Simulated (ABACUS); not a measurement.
**A series of single points on CsH**

System: CsH (Fm-3m, 2 atoms in the cell).
Method: Kohn-Sham DFT of a periodic cell, PBE, PseudoDojo NC SR 0.4.1 PBE standard, no spin polarisation (ABACUS 3.10.1).

The 7 runs differ only in the geometry, by an even scaling of the cell at fixed fractional positions. The structure derives from an entry of the Crystallography Open Database.

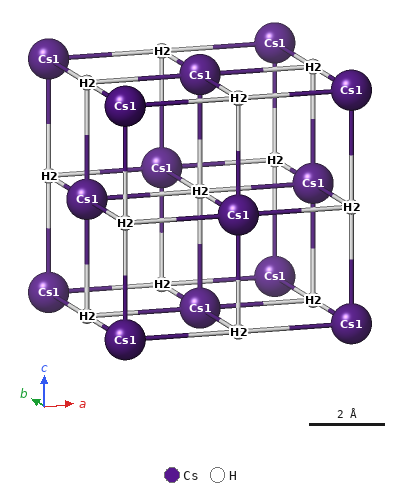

Figure 1. The structure of run 4 (ball-and-stick view of the cell 4 times as large as that of the calculation, set on its symmetry axes, seen slightly off an axis; atoms are numbered from 1 in the order of the input).

**The input of run 4**
```
INPUT_PARAMETERS
suffix              CsH
calculation         scf
basis_type          lcao
pseudo_dir          ./
orbital_dir         ./
symmetry            1
dft_functional      pbe
ecutwfc             100
pseudo_rcut         10
nspin               1
nbands              9
ks_solver           genelpa
smearing_method     fd
smearing_sigma      0.00367493
scf_thr             1e-07
scf_nmax            100
mixing_type         broyden
mixing_beta         0.7
cal_force           1
cal_stress          1
out_mul             1
```

**File STRU of run 4**
```
ATOMIC_SPECIES
Cs 132.9055 Cs.upf
H 1.0080 H.upf

NUMERICAL_ORBITAL
Cs_confined-atom_10au_3s2p2d.orb
H_confined-atom_6au_2s1p.orb

LATTICE_CONSTANT
1.8897261246

LATTICE_VECTORS
0.0000000000 3.1880000000 3.1880000000
3.1880000000 0.0000000000 3.1880000000
3.1880000000 3.1880000000 0.0000000000

ATOMIC_POSITIONS
Direct

Cs
0.0
1
0.0000000000 0.0000000000 0.0000000000 1 1 1

H
0.0
1
0.5000000000 0.5000000000 0.5000000000 1 1 1
```

**File KPT of run 4**
```
K_POINTS
0
Gamma
7 7 7 0 0 0
```

Command:
```bash
OMP_NUM_THREADS=1 mpirun -np 4 abacus > log
```

Run 5 differs from it as follows:
```diff
-0.0000000000 3.1880000000 3.1880000000
-3.1880000000 0.0000000000 3.1880000000
-3.1880000000 3.1880000000 0.0000000000
+0.0000000000 3.2091131981 3.2091131981
+3.2091131981 0.0000000000 3.2091131981
+3.2091131981 3.2091131981 0.0000000000
```

**Results, with one run withheld**

| run | volume per atom (Å³) | free energy per atom, from the lowest run given (meV) | pressure (GPa) | gap on the mesh (eV) |
| --- | --- | --- | --- | --- |
| 1 | 30.457 | 12.28 | 1.26 | 2.45 |
| 2 | 31.105 | 7.78 | 0.97 | 2.48 |
| 3 | 31.753 | 4.40 | 0.71 | 2.50 |
| 4 | 32.401 | 2.04 | 0.47 | 2.52 |
| 5 | 33.049 | ? | ? | ? |
| 6 | 33.697 | 0.00 | 0.05 | 2.55 |
| 7 | 34.345 | 0.17 | −0.13 | 2.57 |

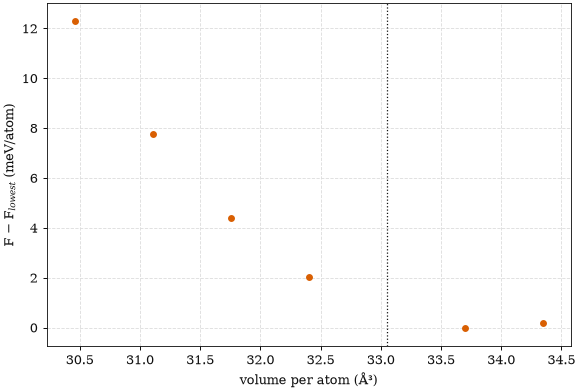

Figure 2. Free energy per atom of the runs given; the dotted line marks run 5.

Fit the runs given and predict run 5.

A cubic polynomial in V^(−2/3) (the Birch–Murnaghan form), fitted to the 6 runs given, misses them by under 0.01 meV per atom. With x = V^(−2/3) − 0.09871 Å⁻², it reads F = 2.52 + 1596.6 x + 2.4996e+05 x² − 1.2826e+05 x³ (meV per atom). At run 5 it gives 0.60 meV per atom, and the run itself gives 0.60. The slope of the fit gives a pressure −dF/dV of 0.25 GPa there, and the run prints 0.25 GPa. The fit has its minimum at 33.871 Å³ per atom, where V d²F/dV² gives 9.64 GPa: the bulk modulus at this level, since symmetry fixes the shape and the positions. The gap on the mesh goes, without turning, from 2.45 eV in run 1 to 2.57 eV in run 7; run 5 has 2.54 eV. These are gaps of this functional on this mesh, which can miss the band edges; they aren't the measured gap.

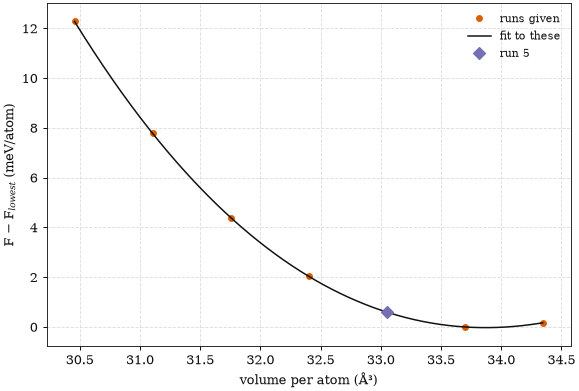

Figure 3. The fit and the withheld run.

**Some lines of the output (run 5)**
```
[...]
 E_Fermi        0.3016782667         4.1045433901
 E_Fermi        0.3230583847         4.3954348188
 E_Fermi        0.3243095609         4.4124579435
 E_Fermi        0.3251928843         4.4244761759
 E_Fermi        0.3253144164         4.4261297041
 E_Fermi        0.3253393345         4.4264687324
 E_Fermi        0.3253459696         4.4265590076
 E_Fermi        0.3253449910         4.4265456939
 E_KS(sigma->0) -47.9398350003       -652.2549171842
 E_Fermi        0.3253452453         4.4265491530
 final etot is -652.25491718 eV
 EFERMI = 4.426549153 eV
 TOTAL-PRESSURE: 2.486354 KBAR
 !FINAL_ETOT_IS -652.2549171842136957 eV
```

Notes: Points of doubt noted for this run: home made orbitals.

Wall times with 2 atoms in the input: PBE equation of state (6 runs), 6.9 to 8 s each; PBE single point, 7.9 s. They ran on 4 MPI ranks of Intel Xeon at 2.6 GHz (Ice Lake). The times give a sense of scale, and aren't a controlled comparison. The hosts were shared with other jobs.
